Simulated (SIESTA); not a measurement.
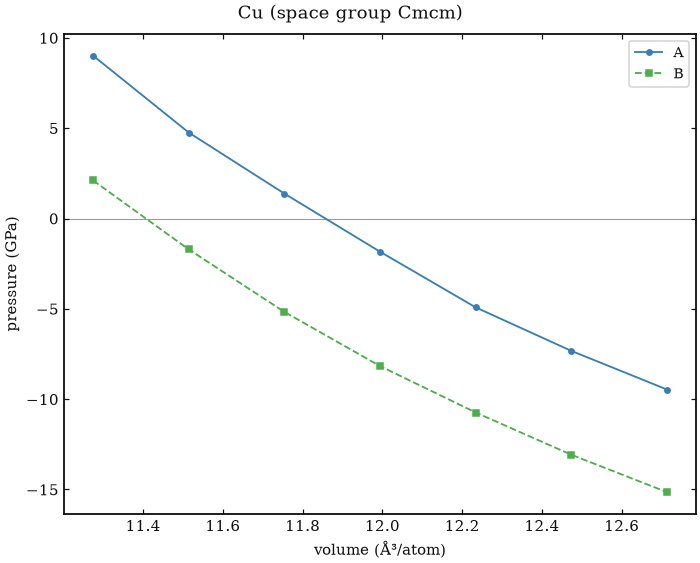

The picture above shows the pressure against volume, with one curve for each functional, for Cu (space group Cmcm). The labels are replaced by letters. In alphabetical order the cases are: LDA; PBEsol.

Calculation (SIESTA 5.4.2): DFT in numerical atomic orbitals with pseudopotentials, no spin polarisation; energies at scaled volumes of the given cell, shape and fractions fixed, counted from the fit's minimum, third-order Birch-Murnaghan fit. All runs: no spin polarisation.

```json
{"setting": "k mesh", "value": "11×11×11"}
{"setting": "occupations", "value": "Fermi–Dirac"}
{"setting": "smearing width", "value": "0.05 eV"}
{"setting": "potentials", "value": "PseudoDojo 0.4 standard, converted to PSML, two zetas on semicore shells"}
```

**Which letter stands for which functional?**

A: PBEsol; B: LDA.

Caveats: mulliken charges mean little with such far-reaching orbitals; short basis over semicore shells; the atomic fractions, and in a volume scan the shape, are frozen while scaling, which makes layered, chain and framework solids too stiff.

Timing: 16 timed runs behind this (inputs of 2 atoms) took 56 s to 11 min of wall time each (median 82 s), on one thread of AMD EPYC 9R45 (Zen 5) or Arm Neoverse V2. For example: LDA single point (7 runs), 56 to 73 s each; PBEsol equation of state, 11 min. This isn't a like-for-like benchmark. The hosts were shared, so the times are rough.
